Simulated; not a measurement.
**CaZn$_{2}$As$_{2}$: density, localisation and related maps**

Input file:

```
crystal:
  lattice:
    - [4.1620009827, 0.0, 0.0]
    - [-2.0810004914, 3.6043985816, 0.0]
    - [0.0, 0.0, 7.01]
  atoms:
    - { symbol: Ca, position: [0.0, 0.0, 0.0] }
    - { symbol: Zn, position: [0.3333333333, 0.6666666667, 0.6303] }
    - { symbol: Zn, position: [0.6666666667, 0.3333333333, 0.3697] }
    - { symbol: As, position: [0.3333333333, 0.6666666667, 0.2583] }
    - { symbol: As, position: [0.6666666667, 0.3333333333, 0.7417] }
basis:
  ecutwfc: 420
kpoints:
  mp_grid: { grid: [12, 12, 6] }
hamiltonian:
  xc: pbesol
scf:
  occupations: { method: gaussian, width: 0.02 }
output:
  forces: true
  stress: true
  eigenvalues: true
  write_density: true
  write_potential: true
  elf: true
  volumetric_format: npy
relax:
  adjacent_minimum: "off"
  f_tol: 0.005
  max_steps: 80
  cell: { stress_tol: 0.05 }
```

Run with:

```sh
dft run input.yaml --threads 4 --pin off --max-ram 5120MiB --backend cpu --events-out ev --progress --plain --runs-dir out
```

Below, planes, directions and counts refer to the conventional cell (a = 4.12 Å, b = 4.12 Å, c = 6.91 Å, α = 90.00°, β = 90.00°, γ = 120.00°).

The fields are those of the relaxed geometry.

Space group P-3m1.

The calculation used DFT PBEsol, scalar-relativistic, plane waves, PAW.

The density is the valence pseudo-density of a PAW calculation; it isn't the true density close to the nuclei.

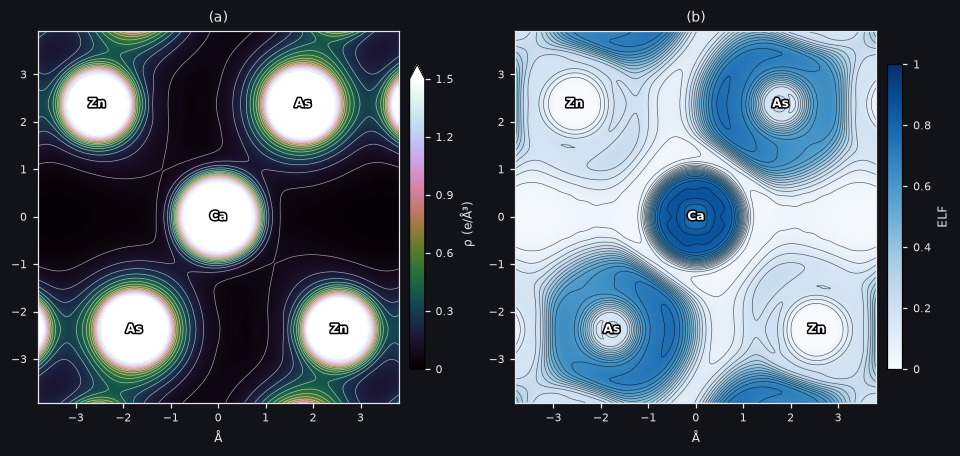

Figure 1. (a) valence pseudo-density; (b) electron localisation function on the (110) plane of the conventional cell.

### Read the bonding off the picture.

- Atoms in the plane: Ca, Zn and As.
- Ca–As (2.97 Å): the density is about 0.18 e/Å³ at the midpoint, with its minimum of 0.16 e/Å³ about 1.3 Å from Ca; the ELF is about 0.30 at the midpoint.
- Between the atoms the lowest density in this plane is 0.02 e/Å³.
- The features right at Ca lie inside the PAW spheres, where the map follows smoothed inner orbitals and isn't to be read closely.

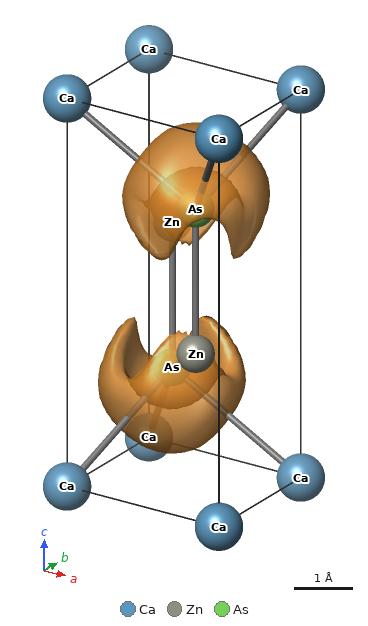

Figure 2. Isosurface of the ELF at 0.65 (orange), seen slightly off an axis. Core shells and regions of very low density are left out. Sticks mark near contacts.

### Identify the bonds, lone pairs and shells in this picture.

At this value the surface marks out two regions wrapped around As (the valence shell of each), counted in one cell of 5 atoms. Regions shared between cells count once. Profiles from the grid: Zn–As (2.50 Å): the ELF is about 0.55 at the midpoint.

### Does the calculation make it a metal, or give it a gap?

It is gapped, with a Kohn–Sham gap of 0.45 eV at the computed k-points (the band edges may lie off the mesh, which would make the gap smaller).

A run of the PBEsol cell relaxation behind this (5 atoms in its input) took 82 s of wall time on 4 threads of Arm Neoverse N1, with a peak memory of 0.66 GiB. The host was shared, and the program was a development build.
